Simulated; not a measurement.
# A point defect in ZrO2: what the electrons do

Supercell: a = 7.26 Å, b = 7.26 Å, c = 10.17 Å, α = 90.00°, β = 90.00°, γ = 91.02°.

Computed with an electronic-structure code, DFT PBE, scalar-relativistic, plane waves, PAW.

Core electrons are frozen (PAW), so the maps are meaningful between the atoms, not at the nuclei.

## 1. The defect

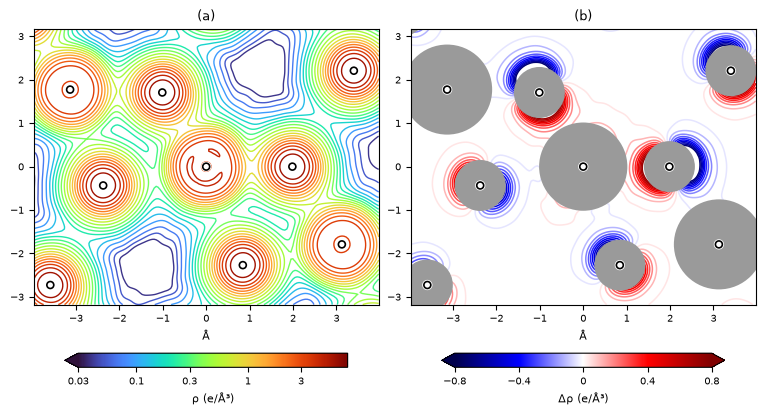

A point defect in ZrO2, in a 48-site supercell (relaxed): (a) valence pseudo-density and (b) its difference from the perfect crystal, on a plane through the defect site (centre) and two of its neighbours; periodic copies of the defect may show near the edges. Circles mark nuclei; grey discs cover the cores in (b).

Host space group P4_2/nmc; k mesh 2×2×1, Gaussian smearing of 0.05 eV; spin-polarised. Periodic copies of the defect are only 7.3 Å apart, so its states may overlap. The defect started at one place with small seeded moments; other sites and spin states weren't tried.

Question: Which defect is it: interstitial Li, interstitial H or Ta on a zirconium site?

Answer: Ta on a zirconium site: the site holds an atom whose density differs from that of its host twins. Counted by group (filled d shells left out), the cell holds 1 valence electron more than the perfect one.

## 2. Spin

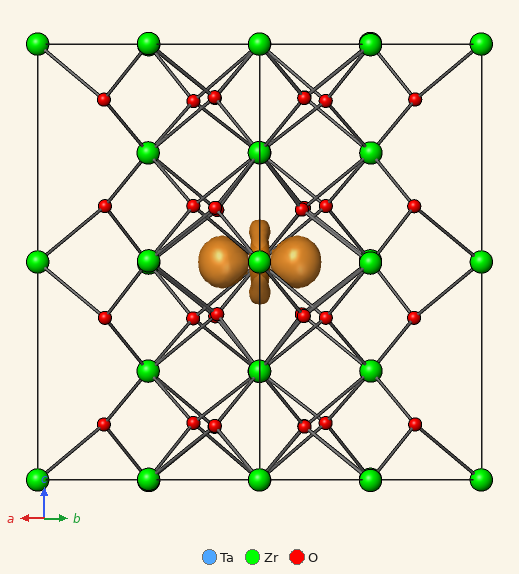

Ta on a zirconium site in ZrO2 (48-site supercell, relaxed). Spin density (up less down): orange surfaces at +0.05, none at −0.05 e/Å³, in the supercell (defect at the centre) seen along [110].

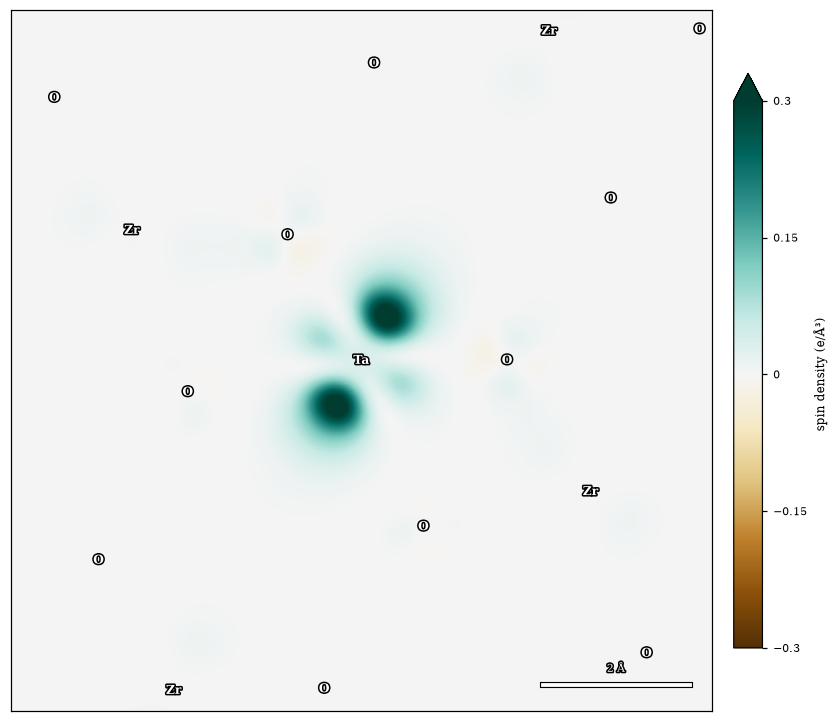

Second picture: a map on a plane through the defect site (centre) and two of its neighbours; periodic copies of the defect may show near the edges.

Question: What does the spin density show?

Answer: The supercell carries 0.7 μB, not a whole number, so levels are partly filled under the smearing. The unpaired spin is localised: about 75 % of it stands above the even share that like atoms far from the site hold, and about 70 % lies on the five atoms within 2.0 Å of the site, out of 48. The largest shares are on the Ta atom at the site (55 %). Shares are sums over atomic cells sized by the Bader volumes, so neighbours' cells catch the tails of the central atom's orbitals, and their own moments can be near zero or opposite. The cell has no gap at its Fermi level, so the moment rests on partly filled levels; PBE's spreading of carriers and the small cell can cause this, and an isolated defect may keep a whole moment.

## 3. Changing the charge

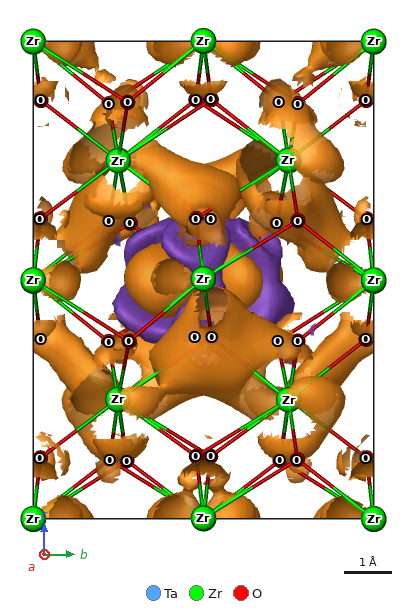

Ta on a zirconium site in ZrO2 (48-site supercell, charge +1 at the neutral defect's positions). Change of density from the neutral defect, for each electron removed, positive where density is lost: orange surfaces at +0.003 and purple ones at −0.003 1/Å³, in the supercell (defect at the centre) seen along the a axis (the regions close to the nuclei are left out). Cores are masked to 1.0 Å (Ta), 1.0 Å (Zr) and 0.6 Å (O).

Host space group P4_2/nmc; k mesh 2×2×1, Gaussian smearing of 0.05 eV; spin-polarised; the charge is compensated by a uniform background, with no correction for the cell's size. Periodic copies of the defect are only 7.3 Å apart, so its states may overlap. The defect started at one place with small seeded moments; other sites and spin states weren't tried.

Question: Where does the charge come from or go?

Answer: The map is the change of the whole density, so it holds the host's screening as well as the carrier: about 20 % of it stands above the even share that like atoms far from the site hold, and about 25 % lies on the five atoms within 2.0 Å of the site, out of 48. The largest shares are on the Ta atom at the site (15 %).
- Shares are sums over atomic cells sized by the Bader volumes.
- The moment goes from 0.7 to 0.0 μB; a value that isn't whole means levels partly filled under the smearing.
- The neutral cell has no gap at its Fermi level: its highest electrons sit in a partly filled band, so moments needn't be whole; PBE's narrow gaps, its spreading of carriers and the small cell can add to this.

Run times: 2.3 min (neutral defect), 5.5 s (perfect supercell) and 2.2 min (charged defect), on 4 threads of Arm Neoverse V2, on a shared host.
